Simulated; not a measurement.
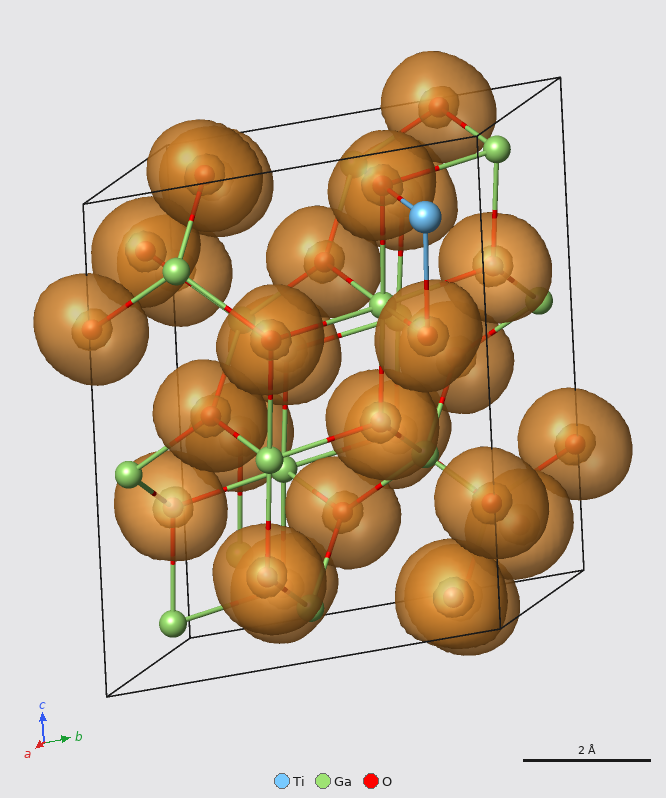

Figure. TiGa$_{15}$O$_{24}$ (cell charge +1, with a compensating background) (cell with a defect). Isosurface of the electron localisation function at 0.65 (orange), seen slightly off an axis. Only the valence region is drawn (cores and ρ < 0.01 e/Å³ removed). Sticks mark near contacts.

Computed without spin polarisation.

Theory: DFT PBEsol, scalar-relativistic, plane waves, PAW.

```
CELL_PARAMETERS angstrom
4.75827 -1.52366 5.64779
6.13871 4.57098 0.00364
-1.38044 6.09464 5.64415
ATOMIC_POSITIONS crystal
Ti 0.85626 0.82882 0.84218
Ga 0.09874 0.58378 0.58148
Ga 0.59297 0.08742 0.08785
Ga 0.34844 0.33127 0.33932
Ga 0.89911 0.41666 0.41137
Ga 0.14890 0.16750 0.16287
Ga 0.65026 0.66670 0.66080
Ga 0.39991 0.91820 0.91274
Ga 0.04048 0.78304 0.17358
Ga 0.29169 0.53248 0.92256
Ga 0.78341 0.03509 0.42047
Ga 0.53391 0.28431 0.66956
Ga 0.71228 0.46130 0.08228
Ga 0.96494 0.21909 0.82907
Ga 0.46458 0.71484 0.32990
Ga 0.21789 0.96666 0.57703
O 0.99854 0.00688 0.74440
O 0.24842 0.75731 0.49509
O 0.74868 0.25479 0.99383
O 0.49626 0.50740 0.24473
O 0.75052 0.24207 0.50640
O 0.99903 0.99313 0.25584
O 0.50065 0.49207 0.75482
O 0.24951 0.74438 0.00413
O 0.08785 0.56367 0.34890
O 0.33761 0.31408 0.09915
O 0.83776 0.81632 0.60080
O 0.59137 0.06246 0.84714
O 0.66453 0.68356 0.90284
O 0.91079 0.43809 0.65211
O 0.41335 0.93438 0.14987
O 0.15970 0.18577 0.40108
O 0.42818 0.90083 0.68192
O 0.67891 0.65321 0.42886
O 0.17772 0.15318 0.93024
O 0.92721 0.40335 0.17899
O 0.31921 0.34696 0.57115
O 0.57068 0.09653 0.31972
O 0.07177 0.60466 0.82059
O 0.82796 0.84778 0.06432
```

Question: Where are the electrons localised?

Answer: At this value the surface marks out 24 regions wrapped around O (the valence shell of each), counted in one cell of 40 atoms. Any copies at cell faces, edges or corners count once. Profiles from the grid: Ga–O (1.83 Å): the ELF peaks at about 0.80 in the valence shell of O, 0.6 Å from its nucleus, and is about 0.40 at the midpoint. Ti–O (1.87 Å): the ELF peaks at about 0.85 in the valence shell of O, 0.6 Å from its nucleus, and is about 0.25 at the midpoint (no shared electron pair shows on this line).

The PBEsol relaxation behind this (40 atoms in its input) took 50 s of wall time on 8 threads of Arm Neoverse V2, with a peak memory of 2 GiB. The command was `dft run input.yaml --threads 8 --pin off --max-ram 16384MiB --backend cpu --events-out ev --progress --plain --runs-dir out`. The host was shared, so the time is rough. The program was a development build.
